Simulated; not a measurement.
**Two runs on Rh**

System: Rh (I4/mmm, 1 atom in the cell).
Method of run A: DFT PBE, scalar-relativistic, plane waves, PAW, no spin polarisation.

The structure derives from an entry of the Crystallography Open Database. Text and figures count atoms from 1; the logs count them from 0 in places.

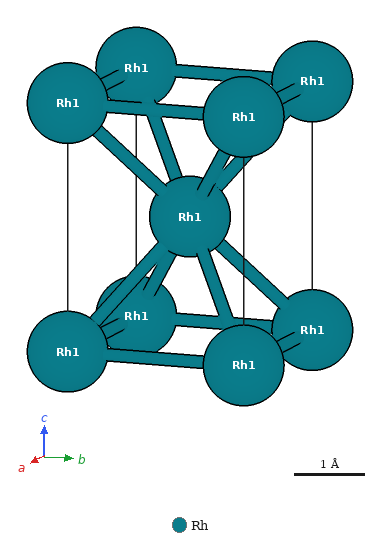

**Figure 1.** The input geometry (ball-and-stick view of the cell 2 times as large as that of the calculation, set on its symmetry axes, seen slightly off an axis; atoms are numbered from 1 in the order of the input).

### Input, run A
```yaml
crystal:
  lattice:
    - [0.0, 1.9149654119, 1.8192171413]
    - [1.9149654119, 0.0, 1.8192171413]
    - [1.9149654119, 1.9149654119, 0.0]
  atoms:
    - { symbol: Rh, position: [0.0, 0.0, 0.0] }
basis:
  ecutwfc: 420
kpoints:
  mp_grid: { grid: [26, 26, 26] }
hamiltonian:
  xc: pbe
scf:
  occupations: { method: gaussian, width: 0.15 }
output:
  forces: true
  stress: true
  eigenvalues: true
```

Command:
```bash
dft run input.yaml --threads 2 --pin off --max-ram 5120MiB --backend cpu --events-out ev --progress --plain --runs-dir out
```

Hardware: 2 threads of Intel Xeon @ 2.70GHz, 189 GiB of memory available, shared host.

### Output, shortened to warnings, some set-up lines, iterations and results (run A)
```
Basis set: ecut = 420 eV, 275 PW (Γ), exchange–correlation on 36×36×40 points (8 copies of the dense FFT grid, shifted against one another)
Symmetry: 16 space group operations
k-points: 1330 of 17576
Initial density: superposition of atomic densities (neutral atoms: chi_scale 0, normalization atom), corrected by the library's trained network
[...]
SCF iter   1: F=—  HF=-6402.845520 eV  |F-HF|=—  |Δ(HF+E_count)|=         —  Δρ=3.52e-3  dr2=4.35e-4  ethr=1.77e-3  ⟨swp⟩=4.8  Hψ=94454  notcnv=0
SCF iter   2: F=—  HF=-6402.845727 eV  |F-HF|=—  |Δ(HF+E_count)|=   2.07e-4  Δρ=1.69e-3  dr2=7.17e-5  ethr=2.56e-6  ⟨swp⟩=2.2  Hψ=35995  notcnv=0
SCF iter   3: F=—  HF=-6402.845778 eV  |F-HF|=—  |Δ(HF+E_count)|=   5.14e-5  Δρ=7.77e-4  dr2=1.55e-5  ethr=4.22e-7  ⟨swp⟩=2.4  Hψ=25403  notcnv=0
SCF iter   4: F=—  HF=-6402.845797 eV  |F-HF|=—  |Δ(HF+E_count)|=   1.88e-5  Δρ=9.55e-5  dr2=2.18e-7  ethr=9.12e-8  ⟨swp⟩=2.3  Hψ=25853  notcnv=0
SCF iter   5: F=-6402.845797 eV  HF=-6402.845797 eV  |F-HF|=9.35e-10  |Δ(HF+E_count)|=   4.28e-7  Δρ=1.86e-5  dr2=9.65e-9  ethr=1.28e-9  ⟨swp⟩=2.1  Hψ=25249  notcnv=0
SCF iter   6: F=-6402.845797 eV  HF=-6402.845797 eV  |F-HF|=6.37e-12  |Δ(HF+E_count)|=   2.00e-9  Δρ=8.51e-7  dr2=2.03e-11  ethr=5.68e-11  ⟨swp⟩=1.6  Hψ=53840  notcnv=0
SCF 1 converged in 6 iterations: F = -6402.845797 eV  dr2 = 2.03e-11
SCF converged after 6 iterations
Free energy (F): -6402.845797 eV
Harris-Foulkes:  -6402.845797 eV  (|F-HF|=6.37e-12)
Internal energy: -6402.831515 eV  (E = F + TS)
E sigma→0 (E₀):  -6402.838656 eV
Entropy (-TS):   -0.014283 eV (-14.283 meV/atom)
Fermi energy:    23.262012 eV
--- Per-component energies (eV) ---
  E_band       = -72.172563
  E_kinetic    = 574.717724
  E_local      = -1526.871763  (includes V_loc(G=0)·N_el)
  E_nonlocal   = 354.585386
  E_hartree    = 537.948779
  E_xc         = -222.485462
  E_vxc        = -279.375430  (∫ρ·V_xc dr)
  E_paw        = -3586.952526  (= ΣΔE_a)
  E_vpaw       = -271.126917  (= ΣTr[D̂ρ^β])
  E_aug_tail   = 0.000849  (compensation charges beyond the density's cutoff)
  E_ewald      = -2533.774501
  E_smearing   = -0.014283  (= −TS)
  E_closure    = 0.000000  (closes the sum)
  Σ components = -6402.845797   (vs F -6402.845797, Δ=0.00e0)
--- Forces (eV/Å), atoms counted from 1 ---
  atom   1  Rh     0.00000000     0.00000000     0.00000000
  max |Σ_I F_I| component: 0.00e0 eV/Å
--- Stress (GPa, compression-positive) ---
       11.274560       0.000000       0.000000
        0.000000      11.274560       0.000000
        0.000000       0.000000      24.163361
  P = ⅓ Tr σ = 15.5708 GPa (155.708 kbar)
```

The input of run B differs as follows (lines with − go, lines with + come):
```diff
-  ecutwfc: 420
+  ecutwfc: "25.7 Ry"
+  algorithm: direct_min
+  convergence: { dr2_threshold: 1.0e-06 }
```

How does run B compare with run A?

The free energy of run B is 10.7 meV per atom higher, which comes mainly from the change of cutoff or grids; a solver setting shouldn't move a converged energy. More plane waves can only lower the energy of a fixed Hamiltonian, so the higher cutoff gives the lower value. The plane waves at Γ go from 275 to 181. On the same kind of shared host run B took about 1.9 times as long.

### Output, shortened to warnings, some set-up lines, iterations and results (run B)
```
Warning: basis.ecutwfc = 349.6663132609458 eV is below the records' recommended 420 eV, and the density's cutoff is lower with it unless basis.ecutrho_ratio is high enough to keep the records' density cutoff: compare with a run at a higher cutoff
Warning: scf.convergence.dr2_threshold = 1e-6 eV is looser than this run's default, which is 1e-7 eV or tighter. The error in the forces grows as the threshold's square root, so leave the key out unless less accurate forces are enough
Warning: output.stress: scf.convergence.dr2_threshold = 1e-6 eV is looser than the 1e-10 eV advised for a printed stress (1e-10 eV for each atom of the cell: 1). What an SCF threshold leaves in a stress goes as its square root, and in the free energy as the threshold itself, and one threshold admits the most on a small cell: of the crystals measured, under no hybrid functional and no lock of the …
Basis set: ecut = 349.6663132609458 eV, 181 PW (Γ), exchange–correlation on 36×36×36 points (8 copies of the dense FFT grid, shifted against one another)
Symmetry: 16 space group operations
k-points: 1330 of 17576
Initial density: superposition of atomic densities (neutral atoms: chi_scale 0, normalization atom), corrected by the library's trained network
[...]
SCF iter   1: F=—  HF=-6402.834635 eV  |F-HF|=—  |Δ(HF+E_count)|=         —  Δρ=3.66e-3  dr2=3.98e-4  ethr=1.77e-3  ⟨swp⟩=6.8  Hψ=74008  notcnv=0
SCF iter   2: F=—  HF=-6402.835115 eV  |F-HF|=—  |Δ(HF+E_count)|=   4.79e-4  Δρ=3.00e-4  dr2=4.77e-6  ethr=2.81e-8  ⟨swp⟩=2.8  Hψ=70114  notcnv=0  defer=1
SCF iter   3: F=-6402.835114 eV  HF=-6402.835114 eV  |F-HF|=1.53e-7  |Δ(HF+E_count)|=   5.18e-7  Δρ=5.86e-5  dr2=2.07e-7  ethr=2.81e-8  ⟨swp⟩=3.0  Hψ=34856  notcnv=0
SCF 1 converged in 3 iterations: F = -6402.835114 eV  dr2 = 2.07e-7
  Residual-converged pass: ⟨swp⟩=3.0  Hψ=38353  notcnv=0  max |occ|·‖R‖ = 2.1e-5 eV (tolerance 2.1e-5 eV)  dr2=2.15e-7  dr2_onsite=4.06e-8  max |Δocc| = 1.1e-8
SCF converged after 3 iterations
Stability not checked: this state was not tested for a lower state beside it, because a direct minimisation reached the state, and no test of it is asked (direct_minimisation; see scf.lower_state_search)
Free energy (F): -6402.835114 eV
Harris-Foulkes:  -6402.835114 eV  (|F-HF|=1.53e-7)
Internal energy: -6402.820817 eV  (E = F + TS)
E sigma→0 (E₀):  -6402.827966 eV
Entropy (-TS):   -0.014296 eV (-14.296 meV/atom)
Fermi energy:    23.261228 eV
--- Per-component energies (eV) ---
  E_band       = -72.210801
  E_kinetic    = 574.930003
  E_local      = -1526.839127  (includes V_loc(G=0)·N_el)
  E_nonlocal   = 354.357393
  E_hartree    = 537.917867
  E_xc         = -222.527074
  E_vxc        = -279.428737  (∫ρ·V_xc dr)
  E_paw        = -3586.887547  (= ΣΔE_a)
  E_vpaw       = -271.052537  (= ΣTr[D̂ρ^β])
  E_aug_tail   = 0.002169  (compensation charges beyond the density's cutoff)
  E_ewald      = -2533.774501
  E_smearing   = -0.014296  (= −TS)
  E_closure    = 0.000000  (closes the sum)
  Σ components = -6402.835114   (vs F -6402.835114, Δ=0.00e0)
--- Forces (eV/Å), atoms counted from 1 ---
  atom   1  Rh    -0.00000000     0.00000000     0.00000000
  max |Σ_I F_I| component: 6.31e-30 eV/Å
--- Stress (GPa, compression-positive) ---
       11.269426       0.000000       0.000000
        0.000000      11.269426      -0.000000
        0.000000      -0.000000      24.178370
  P = ⅓ Tr σ = 15.5724 GPa (155.724 kbar)
```

### The two runs side by side

| quantity | run A | run B |
| --- | --- | --- |
| outcome | converged | converged |
| free energy per atom (eV) | −6402.8458 | −6402.8351 |
| energy per atom, smearing taken to zero (eV) | −6402.8387 | −6402.8280 |
| gap on the mesh (eV) | 0.00 | 0.00 |
| pressure (GPa) | 15.57 | 15.57 |
| largest force (eV/Å) | 0.000 | 0.000 |
| SCF iterations | 6 | – |
| irreducible k-points | 1330 | 1330 |
| plane waves at Γ | 275 | 181 |
| wall time (shared host) | 6.7 s | 13 s |

For run B: These settings are looser than, or depart from, a standard set-up, so the numbers are not reference values for this system. Warnings: the cutoff is below the recommended one; the SCF threshold is loose for the printed forces; the SCF threshold is looser than advised for the printed stress.
